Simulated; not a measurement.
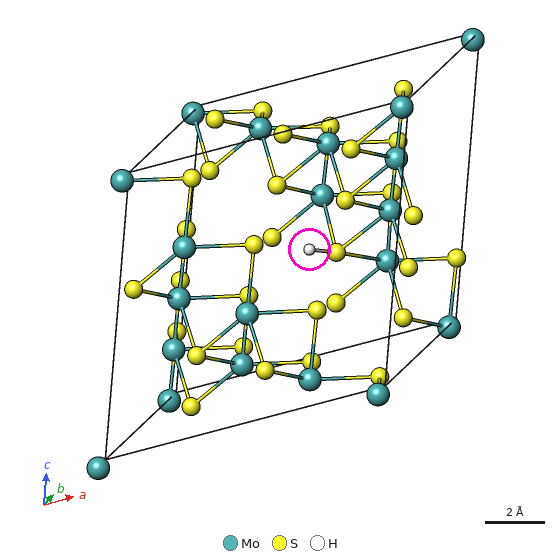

The image is a ball-and-stick drawing of a crystal, viewed slightly off an axis. The parallelepiped is the supercell. The host is MoS$_{2}$, in a cell of 39 sites, and the cell is neutral. A ring marks the defect's site.

Question: Identify the point defect.

Answer: An interstitial hydrogen atom. It is bonded to one S at about 1.4 Å. Not all metal-metal contacts are counted.

Setup: DFT PBE, scalar-relativistic, plane waves, PAW; wavefunction cutoff 420 eV, k-points on a 2×2×2 grid, Gaussian smearing of 0.01 eV, collinear spins.

Question: Is the defect magnetic?

Answer: Yes, 1.0 μB in the cell.

The atoms were relaxed in the host's cell with DFT PBE, scalar-relativistic, plane waves, PAW.

Timing: the PBE relaxation behind this (40 atoms in its input) took 15 min (wall time) on 4 threads of Intel Xeon 6975P-C (Granite Rapids), with a peak memory of 3.8 GiB. The machine was shared with other jobs. The program was a development build.
